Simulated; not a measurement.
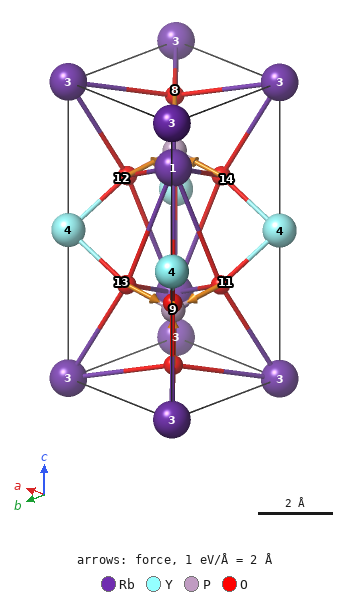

Starting geometry of crystalline Rb₃YP₂O₈ (built on the database structure type) with the computed forces as orange arrows. A ball-and-stick model of the cell of the calculation, seen from a free direction.

Theory: DFT, r2SCAN, plane waves, PAW. Set-up: plane-wave cutoff 500 eV; k-point mesh 6 × 6 × 4; occupations fermi dirac; smearing width 0.02 eV; no spin polarisation; cell and atoms relaxed; force threshold 0.005 eV/Å.

Is this structure relaxed? If not, where do the atoms go?

It isn't relaxed: the largest force vector, on O atoms, is 0.66 eV/Å. The final displacements have little in common with the starting forces (cosine between the two patterns −0.11). The largest moves relative to the cell, 0.055 Å, are those of Rb atoms. Largest moves by element: Rb 0.055 Å, O 0.043 Å, P 0.026 Å. Y stays in place. The drawn cell changes as follows: a = b 5.745 → 5.701 Å (−0.8 %), c 8.270 → 8.087 Å (−2.2 %); the volume changes by −3.7 %. Among the contacts that change: O–Rb 3.740 → 3.625 Å, O–Rb 3.374 → 3.305 Å, O–Rb 2.764 → 2.715 Å, O–Rb 2.993 → 2.949 Å. Among the angles between lasting bonds that change: Rb–O–Rb 147.4° → 150.3°. The space group stays P-3m1 (No. 164). The energy falls by 6.0 meV per atom in 5 accepted moves (6 points after the start). The largest force component goes from 0.66 to 0.0034 eV/Å. Pressure: −3.35 GPa at the start and 0.02 GPa at the end. The SCF was repeated once at an unchanged geometry on a basis and grid sized afresh for the cell, which shifted the energy by 0.3 meV per atom at most. Cost: 10 s on 1 × NVIDIA H100 80GB HBM3 with 2 threads of AMD EPYC 7R13 Processor (Zen 3), on a shared host, peak memory 1.4 GiB.
